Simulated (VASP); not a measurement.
Optical-spectrum calculation, with input and output: LiCl (part 2 of 3)

LiCl (Fm-3m, 2 atoms in the cell); Kohn-Sham DFT of a periodic cell, PBE, VASP PAW PBE potentials, recommended, no spin polarisation (VASP 6.6.1); cutoff 520 eV, 10×10×10 k-mesh, Gaussian smearing of 0.03 eV. The structure derives from an entry of the Crystallography Open Database.

Geometry of the input (Å; fractional positions):
```
0.0000  2.5305  2.5305
2.5305  0.0000  2.5305
2.5305  2.5305  0.0000
Li 0.0000  0.0000  0.0000
Cl 0.5000  0.5000  0.5000
```

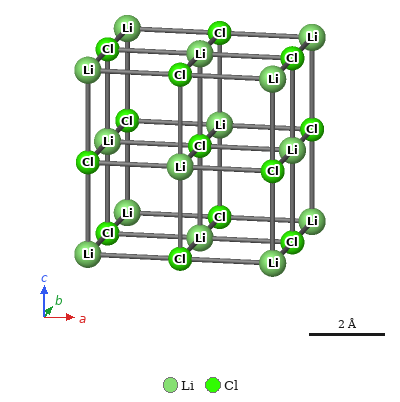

**Figure 1.** The structure (ball-and-stick view of the cell 4 times as large as that of the calculation, set on its symmetry axes, seen slightly off an axis).

Parts of OUTCAR, continued
```
 -----------------------------------------------------------------------------------
      0.00000      0.00000      0.00000        -0.000000      0.000000      0.000000
      2.53052      2.53052      2.53052         0.000000     -0.000000     -0.000000
 -----------------------------------------------------------------------------------
    total drift:                                0.000000      0.000000      0.000000

  FREE ENERGIE OF THE ION-ELECTRON SYSTEM (eV)
  ---------------------------------------------------
  free  energy   TOTEN  =        -7.3767058174 eV

  energy  without entropy=       -7.3767058174  energy(sigma->0) =       -7.37670582

 electrical conductivity sigma (Mega S m-1) (frequency dependency in vasprun.xml)
  --------------------------------------------------------------------------------------
       0.000      -0.000       0.000
      -0.000       0.000      -0.000
       0.000      -0.000       0.000

  frequency dependent IMAGINARY DIELECTRIC FUNCTION (independent particle, no local field effects) density-density
     E(ev)      X         Y         Z        XY        YZ        ZX
  --------------------------------------------------------------------------------------------------------------
     0.00000     0.00000     0.00000     0.00000     0.00000     0.00000     0.00000
     1.08297     0.00000     0.00000     0.00000    -0.00000     0.00000    -0.00000
     2.16594     0.00000     0.00000     0.00000    -0.00000     0.00000    -0.00000
     3.24892     0.00000     0.00000     0.00000    -0.00000     0.00000    -0.00000
     4.33189     0.00000     0.00000     0.00000    -0.00000     0.00000    -0.00000
     5.41486     0.00000     0.00000     0.00000    -0.00000     0.00000    -0.00000
     6.49783     0.00322     0.00322     0.00322    -0.00000    -0.00000    -0.00000
     7.58081     5.99541     5.99541     5.99541     0.00000     0.00000    -0.00000
     8.66378     5.51079     5.51079     5.51079    -0.00000     0.00000     0.00000
     9.74675     1.81709     1.81709     1.81709    -0.00000    -0.00000    -0.00000
    10.82972     3.11431     3.11431     3.11431     0.00000    -0.00000    -0.00000
    11.91269     3.56041     3.56041     3.56041     0.00000    -0.00000    -0.00000
    12.99567     2.20094     2.20094     2.20094    -0.00000    -0.00000     0.00000
    14.07864     2.04973     2.04973     2.04973    -0.00000    -0.00000    -0.00000
    15.16161     0.58225     0.58225     0.58225     0.00000     0.00000    -0.00000
    16.24458     0.06853     0.06853     0.06853     0.00000     0.00000     0.00000
    17.32756     0.50042     0.50042     0.50042    -0.00000    -0.00000    -0.00000
    18.41053     0.19633     0.19633     0.19633    -0.00000     0.00000     0.00000
    19.49350     1.38824     1.38824     1.38824    -0.00000     0.00000    -0.00000
    20.57647     0.81362     0.81362     0.81362     0.00000     0.00000    -0.00000
    21.65944     0.45924     0.45924     0.45924    -0.00000    -0.00000     0.00000
    22.74242     0.12302     0.12302     0.12302    -0.00000    -0.00000    -0.00000
    23.82539     0.24536     0.24536     0.24536     0.00000     0.00000    -0.00000
    24.90836     0.19704     0.19704     0.19704    -0.00000    -0.00000     0.00000
    25.99133     0.25083     0.25083     0.25083    -0.00000     0.00000    -0.00000
    27.07431     0.06237     0.06237     0.06237     0.00000     0.00000    -0.00000
    28.15728     0.01143     0.01143     0.01143    -0.00000     0.00000    -0.00000
    29.24025     0.08006     0.08006     0.08006    -0.00000     0.00000    -0.00000
    30.32322     0.04035     0.04035     0.04035    -0.00000     0.00000    -0.00000
    31.40619     0.04428     0.04428     0.04428    -0.00000    -0.00000    -0.00000
    32.48917     0.04452     0.04452     0.04452     0.00000     0.00000    -0.00000
    33.57214     0.01309     0.01309     0.01309    -0.00000     0.00000    -0.00000
    34.65511     0.01516     0.01516     0.01516    -0.00000    -0.00000    -0.00000
    35.73808     0.01652     0.01652     0.01652     0.00000     0.00000     0.00000
    36.82106     0.01908     0.01908     0.01908     0.00000     0.00000    -0.00000
    37.90403     0.02811     0.02811     0.02811     0.00000     0.00000     0.00000
    38.98700     0.01242     0.01242     0.01242     0.00000     0.00000     0.00000
    40.06997     0.01489     0.01489     0.01489     0.00000    -0.00000     0.00000
    41.15294     0.00380     0.00380     0.00380     0.00000     0.00000    -0.00000
    42.23592     0.01112     0.01112     0.01112    -0.00000     0.00000    -0.00000
    43.31889     0.00505     0.00505     0.00505     0.00000     0.00000    -0.00000
    44.40186     0.00405     0.00405     0.00405    -0.00000    -0.00000    -0.00000
    45.48483     0.00336     0.00336     0.00336    -0.00000    -0.00000     0.00000
    46.56781     0.00243     0.00243     0.00243    -0.00000     0.00000     0.00000
    47.65078     0.00891     0.00891     0.00891     0.00000    -0.00000     0.00000
    48.73375     0.00535     0.00535     0.00535    -0.00000     0.00000     0.00000
    49.81672     0.00599     0.00599     0.00599     0.00000     0.00000    -0.00000
    50.89969     0.02904     0.02904     0.02904    -0.00000    -0.00000     0.00000
    51.98267     0.11931     0.11931     0.11931    -0.00000    -0.00000     0.00000
    53.06564     0.07059     0.07059     0.07059    -0.00000     0.00000    -0.00000
    54.14861     0.07567     0.07567     0.07567     0.00000    -0.00000     0.00000
    55.23158     0.02809     0.02809     0.02809     0.00000    -0.00000    -0.00000
    56.31456     0.06471     0.06471     0.06471    -0.00000     0.00000     0.00000
    57.39753     0.02947     0.02947     0.02947     0.00000     0.00000     0.00000
    58.48050     0.04370     0.04370     0.04370     0.00000    -0.00000    -0.00000
    59.56347     0.03938     0.03938     0.03938     0.00000    -0.00000    -0.00000
    60.64644     0.01552     0.01552     0.01552    -0.00000    -0.00000     0.00000
    61.72942     0.03259     0.03259     0.03259    -0.00000    -0.00000    -0.00000
    62.81239     0.04170     0.04170     0.04170    -0.00000    -0.00000     0.00000
    63.89536     0.00661     0.00661     0.00661    -0.00000    -0.00000     0.00000
    64.97833     0.05062     0.05062     0.05062    -0.00000     0.00000    -0.00000
    66.06131     0.00036     0.00036     0.00036    -0.00000    -0.00000     0.00000
    67.14428     0.03426     0.03426     0.03426     0.00000     0.00000    -0.00000
    68.22725     0.00267     0.00267     0.00267    -0.00000    -0.00000     0.00000
    69.31022     0.01224     0.01224     0.01224    -0.00000     0.00000    -0.00000
    70.39319     0.02837     0.02837     0.02837    -0.00000     0.00000    -0.00000
    71.47617     0.08614     0.08614     0.08614    -0.00000     0.00000    -0.00000
    72.55914     0.03134     0.03134     0.03134    -0.00000     0.00000     0.00000
    73.64211     0.07489     0.07489     0.07489     0.00000     0.00000    -0.00000
    74.72508     0.00777     0.00777     0.00777     0.00000     0.00000     0.00000
    75.80806     0.00003     0.00003     0.00003    -0.00000    -0.00000    -0.00000
    76.89103     0.02692     0.02692     0.02692     0.00000    -0.00000     0.00000
    77.97400     0.00000     0.00000     0.00000    -0.00000    -0.00000    -0.00000
    79.05697     0.00206     0.00206     0.00206    -0.00000    -0.00000    -0.00000
    80.13994     0.00947     0.00947     0.00947    -0.00000    -0.00000    -0.00000
    81.22292     0.03168     0.03168     0.03168    -0.00000    -0.00000     0.00000
    82.30589     0.02499     0.02499     0.02499     0.00000    -0.00000     0.00000
    83.38886     0.00280     0.00280     0.00280    -0.00000     0.00000     0.00000
    84.47183     0.02795     0.02795     0.02795    -0.00000    -0.00000    -0.00000
    85.55481     0.00659     0.00659     0.00659     0.00000     0.00000     0.00000
    86.63778     0.02065     0.02065     0.02065     0.00000     0.00000     0.00000
    87.72075     0.01192     0.01192     0.01192     0.00000    -0.00000    -0.00000
    88.80372     0.00000     0.00000     0.00000    -0.00000     0.00000    -0.00000
    89.88669     0.00000     0.00000     0.00000    -0.00000     0.00000    -0.00000
    90.96967     0.00000     0.00000     0.00000    -0.00000     0.00000    -0.00000
    92.05264     0.00000     0.00000     0.00000    -0.00000     0.00000    -0.00000
    93.13561     0.00000     0.00000     0.00000    -0.00000     0.00000    -0.00000
    94.21858     0.00000     0.00000     0.00000    -0.00000     0.00000    -0.00000
    95.30156     0.00000     0.00000     0.00000    -0.00000     0.00000    -0.00000
    96.38453     0.00000     0.00000     0.00000    -0.00000     0.00000    -0.00000
    97.46750     0.00000     0.00000     0.00000    -0.00000     0.00000    -0.00000
    98.55047     0.00000     0.00000     0.00000    -0.00000     0.00000    -0.00000
    99.63344     0.00000     0.00000     0.00000    -0.00000     0.00000    -0.00000
   100.71642     0.00000     0.00000     0.00000    -0.00000     0.00000    -0.00000
   101.79939     0.00000     0.00000     0.00000    -0.00000     0.00000    -0.00000
   102.88236     0.00000     0.00000     0.00000    -0.00000     0.00000    -0.00000
   103.96533     0.00000     0.00000     0.00000    -0.00000     0.00000    -0.00000
   105.04831     0.00000     0.00000     0.00000    -0.00000     0.00000    -0.00000
   106.13128     0.00000     0.00000     0.00000    -0.00000     0.00000    -0.00000
   107.21425     0.00000     0.00000     0.00000    -0.00000     0.00000    -0.00000

  frequency dependent      REAL DIELECTRIC FUNCTION (independent particle, no local field effects) density-density
     E(ev)        X           Y           Z          XY          YZ          ZX
  --------------------------------------------------------------------------------------------------------------
     0.00000     3.31070     3.31070     3.31070     0.00000    -0.00000     0.00000
     1.08297     3.33873     3.33873     3.33873     0.00000    -0.00000     0.00000
     2.16594     3.42787     3.42787     3.42787     0.00000    -0.00000     0.00000
     3.24892     3.59614     3.59614     3.59614     0.00000    -0.00000     0.00000
     4.33189     3.88703     3.88703     3.88703     0.00000    -0.00000     0.00000
     5.41486     4.41713     4.41713     4.41713     0.00000    -0.00000     0.00000
     6.49783     5.76638     5.76638     5.76638     0.00000    -0.00000     0.00000
     7.58081     7.53324     7.53324     7.53324    -0.00000     0.00000    -0.00000
     8.66378     3.33931     3.33931     3.33931    -0.00000    -0.00000    -0.00000
     9.74675     4.56498     4.56498     4.56498     0.00000     0.00000    -0.00000
    10.82972    -0.87809    -0.87809    -0.87809    -0.00000     0.00000     0.00000
    11.91269    -0.51536    -0.51536    -0.51536    -0.00000     0.00000    -0.00000
    12.99567    -1.93959    -1.93959    -1.93959     0.00000    -0.00000     0.00000
    14.07864    -1.84615    -1.84615    -1.84615    -0.00000     0.00000     0.00000
    15.16161    -0.86777    -0.86777    -0.86777    -0.00000     0.00000     0.00000
    16.24458    -0.23480    -0.23480    -0.23480     0.00000     0.00000     0.00000
    17.32756    -0.03967    -0.03967    -0.03967     0.00000     0.00000    -0.00000
    18.41053     0.13996     0.13996     0.13996     0.00000     0.00000    -0.00000
    19.49350    -0.12769    -0.12769    -0.12769     0.00000    -0.00000     0.00000
    20.57647     0.08300     0.08300     0.08300     0.00000     0.00000    -0.00000
    21.65944    -0.22463    -0.22463    -0.22463    -0.00000    -0.00000    -0.00000
    22.74242     0.19177     0.19177     0.19177    -0.00000    -0.00000    -0.00000
    23.82539     0.35525     0.35525     0.35525    -0.00000     0.00000    -0.00000
    24.90836     0.48060     0.48060     0.48060     0.00000     0.00000    -0.00000
    25.99133     0.40564     0.40564     0.40564    -0.00000    -0.00000    -0.00000
    27.07431     0.50384     0.50384     0.50384    -0.00000     0.00000     0.00000
    28.15728     0.52020     0.52020     0.52020    -0.00000    -0.00000     0.00000
    29.24025     0.58192     0.58192     0.58192    -0.00000     0.00000    -0.00000
    30.32322     0.59386     0.59386     0.59386    -0.00000    -0.00000    -0.00000
    31.40619     0.62795     0.62795     0.62795    -0.00000     0.00000    -0.00000
    32.48917     0.64785     0.64785     0.64785    -0.00000     0.00000    -0.00000
    33.57214     0.70151     0.70151     0.70151    -0.00000     0.00000    -0.00000
    34.65511     0.72137     0.72137     0.72137    -0.00000     0.00000     0.00000
    35.73808     0.73609     0.73609     0.73609    -0.00000    -0.00000    -0.00000
    36.82106     0.76808     0.76808     0.76808     0.00000     0.00000    -0.00000
    37.90403     0.77014     0.77014     0.77014    -0.00000    -0.00000    -0.00000
    38.98700     0.78554     0.78554     0.78554    -0.00000     0.00000    -0.00000
    40.06997     0.80447     0.80447     0.80447    -0.00000     0.00000    -0.00000
    41.15294     0.81738     0.81738     0.81738    -0.00000     0.00000    -0.00000
    42.23592     0.82596     0.82596     0.82596    -0.00000     0.00000    -0.00000
    43.31889     0.83874     0.83874     0.83874    -0.00000     0.00000    -0.00000
    44.40186     0.84823     0.84823     0.84823    -0.00000     0.00000    -0.00000
    45.48483     0.86107     0.86107     0.86107    -0.00000    -0.00000    -0.00000
    46.56781     0.87245     0.87245     0.87245    -0.00000     0.00000    -0.00000
    47.65078     0.88575     0.88575     0.88575    -0.00000    -0.00000    -0.00000
    48.73375     0.89847     0.89847     0.89847    -0.00000     0.00000    -0.00000
    49.81672     0.91114     0.91114     0.91114    -0.00000    -0.00000    -0.00000
    50.89969     0.93597     0.93597     0.93597    -0.00000     0.00000    -0.00000
    51.98267     0.92867     0.92867     0.92867    -0.00000    -0.00000    -0.00000
    53.06564     0.96196     0.96196     0.96196    -0.00000    -0.00000     0.00000
    54.14861     0.92281     0.92281     0.92281     0.00000     0.00000    -0.00000
    55.23158     0.90196     0.90196     0.90196     0.00000     0.00000    -0.00000
    56.31456     0.90036     0.90036     0.90036     0.00000     0.00000    -0.00000
    57.39753     0.91057     0.91057     0.91057     0.00000     0.00000    -0.00000
    58.48050     0.92791     0.92791     0.92791    -0.00000     0.00000    -0.00000
    59.56347     0.91875     0.91875     0.91875     0.00000     0.00000    -0.00000
    60.64644     0.93294     0.93294     0.93294    -0.00000    -0.00000    -0.00000
    61.72942     0.93669     0.93669     0.93669     0.00000     0.00000    -0.00000
    62.81239     0.88948     0.88948     0.88948     0.00000     0.00000     0.00000
    63.89536     0.91074     0.91074     0.91074     0.00000     0.00000     0.00000
    64.97833     0.92092     0.92092     0.92092    -0.00000     0.00000    -0.00000
    66.06131     0.92964     0.92964     0.92964     0.00000     0.00000     0.00000
    67.14428     0.94819     0.94819     0.94819     0.00000    -0.00000     0.00000
    68.22725     0.94049     0.94049     0.94049     0.00000    -0.00000     0.00000
    69.31022     0.94805     0.94805     0.94805     0.00000     0.00000    -0.00000
    70.39319     0.94077     0.94077     0.94077     0.00000    -0.00000     0.00000
    71.47617     0.91058     0.91058     0.91058     0.00000     0.00000    -0.00000
    72.55914     0.91741     0.91741     0.91741     0.00000     0.00000    -0.00000
    73.64211     0.92817     0.92817     0.92817    -0.00000    -0.00000    -0.00000
    74.72508     0.92088     0.92088     0.92088    -0.00000     0.00000     0.00000
    75.80806     0.93391     0.93391     0.93391     0.00000     0.00000     0.00000
    76.89103     0.93757     0.93757     0.93757     0.00000     0.00000     0.00000
    77.97400     0.94133     0.94133     0.94133     0.00000    -0.00000    -0.00000
    79.05697     0.93588     0.93588     0.93588    -0.00000     0.00000    -0.00000
    80.13994     0.95323     0.95323     0.95323    -0.00000    -0.00000     0.00000
    81.22292     0.93372     0.93372     0.93372     0.00000     0.00000    -0.00000
    82.30589     0.93401     0.93401     0.93401    -0.00000     0.00000    -0.00000
    83.38886     0.93916     0.93916     0.93916     0.00000     0.00000     0.00000
    84.47183     0.93262     0.93262     0.93262    -0.00000     0.00000    -0.00000
    85.55481     0.93672     0.93672     0.93672     0.00000     0.00000     0.00000
    86.63778     0.93792     0.93792     0.93792    -0.00000     0.00000    -0.00000
    87.72075     0.94066     0.94066     0.94066    -0.00000     0.00000    -0.00000
    88.80372     0.93802     0.93802     0.93802     0.00000     0.00000    -0.00000
    89.88669     0.94494     0.94494     0.94494     0.00000     0.00000    -0.00000
    90.96967     0.94799     0.94799     0.94799    -0.00000     0.00000    -0.00000
    92.05264     0.95042     0.95042     0.95042    -0.00000     0.00000    -0.00000
    93.13561     0.95241     0.95241     0.95241    -0.00000     0.00000    -0.00000
    94.21858     0.95414     0.95414     0.95414    -0.00000     0.00000    -0.00000
    95.30156     0.95570     0.95570     0.95570    -0.00000     0.00000    -0.00000
    96.38453     0.95712     0.95712     0.95712    -0.00000     0.00000    -0.00000
    97.46750     0.95843     0.95843     0.95843    -0.00000     0.00000    -0.00000
    98.55047     0.95965     0.95965     0.95965    -0.00000     0.00000    -0.00000
    99.63344     0.96079     0.96079     0.96079    -0.00000     0.00000    -0.00000
   100.71642     0.96187     0.96187     0.96187    -0.00000     0.00000    -0.00000
   101.79939     0.96289     0.96289     0.96289    -0.00000     0.00000    -0.00000
   102.88236     0.96385     0.96385     0.96385    -0.00000     0.00000    -0.00000
   103.96533     0.96477     0.96477     0.96477    -0.00000     0.00000    -0.00000
   105.04831     0.96564     0.96564     0.96564    -0.00000     0.00000    -0.00000
   106.13128     0.96648     0.96648     0.96648    -0.00000     0.00000    -0.00000
   107.21425     0.96728     0.96728     0.96728    -0.00000     0.00000    -0.00000
```

The VASP run behind this (2 atoms in its input) needed 20 s on one MPI rank of Intel Xeon 6975P-C (Granite Rapids). Launch command: `mpirun -np 1 vasp_std > vasp.out`. The host was shared with other jobs, which can slow a run.
